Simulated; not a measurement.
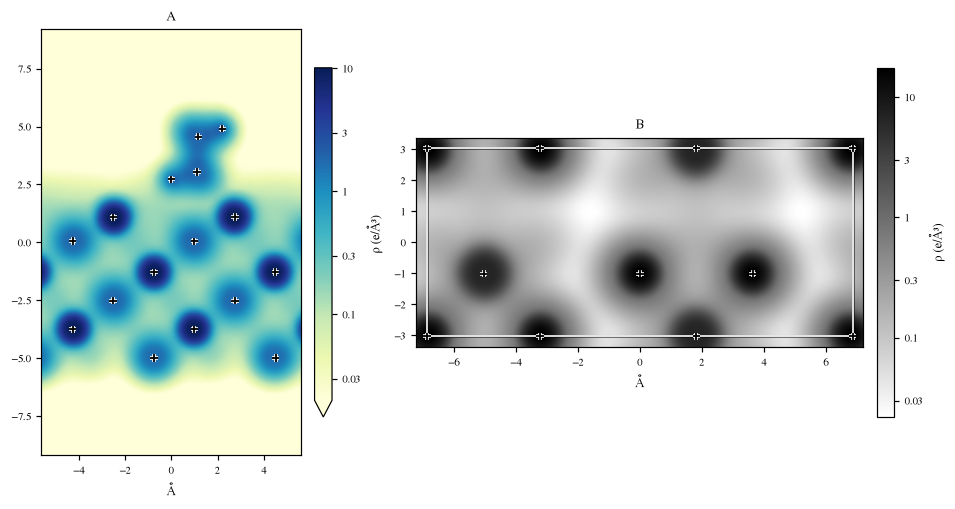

The valence charge density (pseudo) of 2 systems, each on a plane through atoms (crosses mark nuclei in the plane).

Level of theory: DFT PBE+D3(BJ), scalar-relativistic, plane waves, PAW.

System 1: Te2Mo, the (110) plane of the conventional cell. Space group P6₃/mmc; computed without spin polarisation.

System 2: Ti6H3C7 (slab), the (110) plane of the calculation cell, a cut from vacuum to vacuum. Relaxed with some atoms held in place (force components of up to 0.7 eV/Å remain on those); computed without spin polarisation.

```
CELL_PARAMETERS angstrom
6.06863 0.00000 0.00000
-3.03432 5.25559 0.00000
0.00000 0.00000 26.46577
ATOMIC_POSITIONS crystal
C 0.16667 0.33333 0.30228
C 0.16667 0.83333 0.30228
C 0.66667 0.33333 0.30228
C 0.66667 0.83333 0.30228
Ti 0.33333 0.16667 0.34908
Ti 0.33333 0.66667 0.34908
Ti 0.83333 0.16667 0.34908
Ti 0.83333 0.66667 0.34908
C 0.50000 0.50000 0.39589
C 0.50000 0.00000 0.39589
C 0.00000 0.50000 0.39589
C 0.00000 0.00000 0.39589
Ti 0.66695 0.33393 0.44230
Ti 0.66613 0.83299 0.44194
Ti 0.16682 0.33364 0.44203
Ti 0.16689 0.83296 0.44194
C 0.83397 0.66777 0.49188
C 0.83384 0.16621 0.49287
C 0.33348 0.66717 0.49233
C 0.33225 0.16609 0.49282
Ti 0.99972 0.50150 0.53251
Ti 0.99833 0.99655 0.53138
Ti 0.50161 0.50138 0.53243
Ti 0.49988 0.99985 0.53255
C 0.31516 0.61513 0.66322
C 0.31713 0.62804 0.60583
H 0.11957 0.50106 0.67723
H 0.39841 0.80693 0.67936
H 0.42652 0.52881 0.67624
H 0.21490 0.42373 0.58991
H 0.52795 0.74451 0.59262
H 0.21716 0.74010 0.59361
```

Question: Which map belongs to which system?

Answer: Panel A is system 2, Ti6H3C7: the plane holds C, Ti and H. C–H (1.10 Å): the density is about 1.9 e/Å³ at the midpoint. Panel B is system 1, Te2Mo: the plane holds Te and Mo. Te–Mo (2.72 Å): ρ at the midpoint is about 0.45 e/Å³.

Wall-clock times: PBE+D3(BJ) cell relaxation (6 atoms), 60 s on 2 threads of Arm Neoverse V1; PBE+D3(BJ) relaxation (32 atoms), 17 min on 4 threads of AMD EPYC 7571. Launch command of the longer: `dft run input.yaml --threads 4 --pin off --max-ram 10240MiB --backend cpu --events-out ev --progress --plain --runs-dir out`. This isn't a like-for-like benchmark. The hosts were shared, and the program was a development build.
